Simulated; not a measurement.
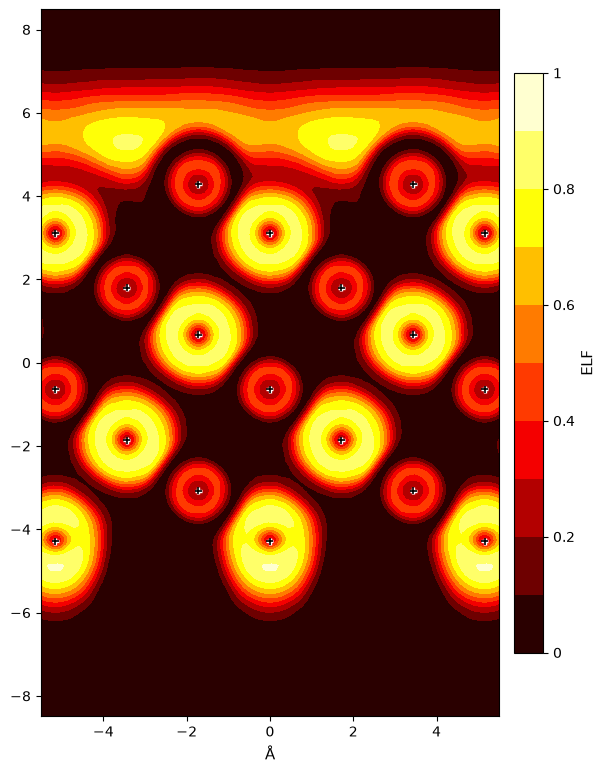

The ELF on a plane through atoms (crosses mark nuclei in the plane).

These are results of DFT PBE+D3(BJ), scalar-relativistic, plane waves, PAW, not measurements.

Candidates:
A. Mg12RuO12 (slab), a = 5.15 Å, b = 5.15 Å, c = 27.50 Å, α = 90.00°, β = 90.00°, γ = 120.00°. Relaxed with some atoms held in place (force components of up to 1.5 eV/Å remain on those); spin-polarised.
B. MgO (slab), a = 5.15 Å, b = 5.15 Å, c = 25.50 Å, α = 90.00°, β = 90.00°, γ = 120.00°. Relaxed with some atoms held in place (force components of up to 1.9 eV/Å remain on those).

### Which system is this?

Candidate B: MgO on the (010) plane of the calculation cell, a cut from vacuum to vacuum, which holds O and Mg. Mg–O (2.05 Å): the ELF peaks at about 0.85 in the valence shell of O, 0.6 Å from its nucleus, and is about 0.35 at the midpoint. Mg–O (2.10 Å): the ELF peaks at about 0.80 in the valence shell of O, 0.6 Å from its nucleus, and is about 0.30 at the midpoint.

Cost: of two timed runs behind this (PBE+D3(BJ) relaxation; inputs of 24 to 25 atoms), the shorter took 83 s of wall time and the longer 5.5 min, on 4 threads of AMD EPYC 7R43 (Zen 3). The hosts were shared, and the program was a development build.
